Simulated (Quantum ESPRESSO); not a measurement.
# A series of single points on LaCo₅

System: LaCo₅ (P6/mmm, 6 atoms in the cell).
Method: Kohn-Sham DFT of a periodic cell, PBEsol, GBRV 1.5 PBEsol, spin-polarised (Quantum ESPRESSO 7.5).

The 7 runs differ only in the geometry, by an even scaling of the cell at fixed fractional positions. The structure derives from an entry of the Crystallography Open Database.

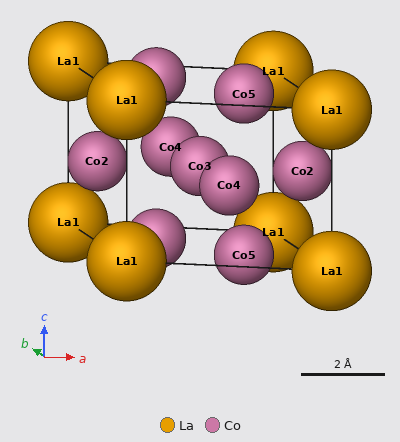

Figure 1. The structure of run 4 (spheres-only view of the cell of the calculation, seen slightly off an axis; atoms are numbered from 1 in the order of the input). An atom can appear more than once, as a periodic image.

**Input of run 4**
```
&CONTROL
  calculation = 'scf'
  prefix = 'pwscf'
  outdir = './tmp'
  pseudo_dir = './pseudo'
  tstress = .true.
  disk_io = 'nowf'
/
&SYSTEM
  ibrav = 0
  nat = 6
  ntyp = 2
  ecutwfc = 56
  ecutrho = 448
  nbnd = 65
  occupations = 'smearing'
  smearing = 'fd'
  degauss = 0.00367493
  nspin = 2
  starting_magnetization(1) = 0
  starting_magnetization(2) = 0.1176
/
&ELECTRONS
  conv_thr = 1.2d-09
  electron_maxstep = 120
  mixing_beta = 0.3
/
ATOMIC_SPECIES
La   138.9055 la_pbesol_v1.uspp.F.UPF
Co    58.9332 co_pbesol_v1.2.uspp.F.UPF
CELL_PARAMETERS angstrom
   5.1090000000    0.0000000000    0.0000000000
  -2.5545000000    4.4245237879    0.0000000000
   0.0000000000    0.0000000000    3.9700000000
ATOMIC_POSITIONS crystal
La     0.0000000000    0.0000000000    0.0000000000
Co     0.0000000000    0.5000000000    0.5000000000
Co     0.5000000000    0.5000000000    0.5000000000
Co     0.5000000000    0.0000000000    0.5000000000
Co     0.6666666667    0.3333333333    0.0000000000
Co     0.3333333333    0.6666666667    0.0000000000
K_POINTS automatic
6 6 7 0 0 0
```

Command:
```bash
OMP_NUM_THREADS=1 mpirun -n 2 pw.x -nk 2 -in pw.in > pw.out
```

Run 2 differs from it as follows:
```diff
-   5.1090000000    0.0000000000    0.0000000000
-  -2.5545000000    4.4245237879    0.0000000000
-   0.0000000000    0.0000000000    3.9700000000
+   5.0399509951    0.0000000000    0.0000000000
+  -2.5199754976    4.3647255956    0.0000000000
+   0.0000000000    0.0000000000    3.9163447740
```

**Results, with one run withheld**

| run | volume per atom (Å³) | free energy per atom, from the lowest run given (meV) | pressure (GPa) |
| --- | --- | --- | --- |
| 1 | 14.059 | 0.00 | −1.86 |
| 2 | 14.359 | ? | ? |
| 3 | 14.658 | 17.67 | −7.54 |
| 4 | 14.957 | 33.84 | −9.89 |
| 5 | 15.256 | 54.12 | −11.96 |
| 6 | 15.555 | 78.02 | −13.75 |
| 7 | 15.854 | 105.08 | −15.35 |

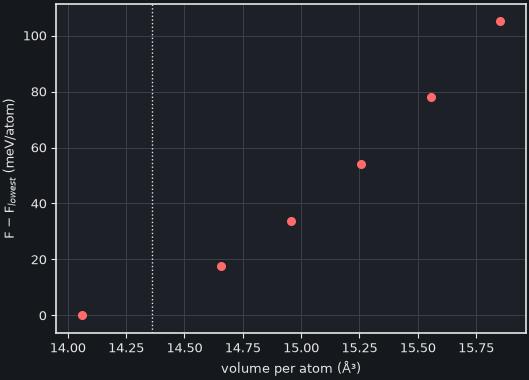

Figure 2. Free energy per atom of the runs given; the dotted line marks run 2.

Fit the runs given and predict run 2.

A cubic polynomial in V^(−2/3) (the Birch–Murnaghan form), fitted to the 6 runs given, misses them by under 0.01 meV per atom. With x = V^(−2/3) − 0.16414 Å⁻², it reads F = 38.924 − 8917.8 x + 4.8687e+05 x² + 1.4593e+06 x³ (meV per atom). At run 2 it gives 6.18 meV per atom, and the run itself gives 6.19. The slope of the fit gives a pressure −dF/dV of −4.79 GPa there, and the run prints −4.87 GPa. The two needn't agree exactly: the fit is approximate, and the printed stress carries an error of its own. The fit has no minimum inside this range.

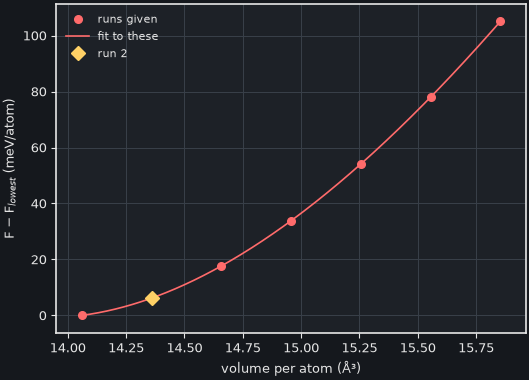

Figure 3. The fit and the withheld run.

**Some lines of the output (run 2)**
```
[...]
     total energy              =   -1593.54658673 Ry
     total energy              =   -1593.54766969 Ry
     total energy              =   -1593.54729800 Ry
     total energy              =   -1593.54752705 Ry
     total energy              =   -1593.54762219 Ry
     total energy              =   -1593.54762777 Ry
     total energy              =   -1593.54762834 Ry
     total energy              =   -1593.54762845 Ry
     total energy              =   -1593.54762849 Ry
     the Fermi energy is    16.2146 ev
!    total energy              =   -1593.54762849 Ry
     The total energy is F=E-TS. E is the sum of the following terms:
     Computing stress (Cartesian axis) and pressure
          total   stress  (Ry/bohr**3)                   (kbar)     P=      -48.72
```

Notes on the run: negative rho.

Time and hardware: 7 timed runs behind this (PBEsol single point; inputs of 6 atoms) took 6.8 to 8 min of wall time each (median 7.6 min), on 2 MPI ranks of Arm Neoverse V2. The hosts were shared with other jobs, which can slow a run.
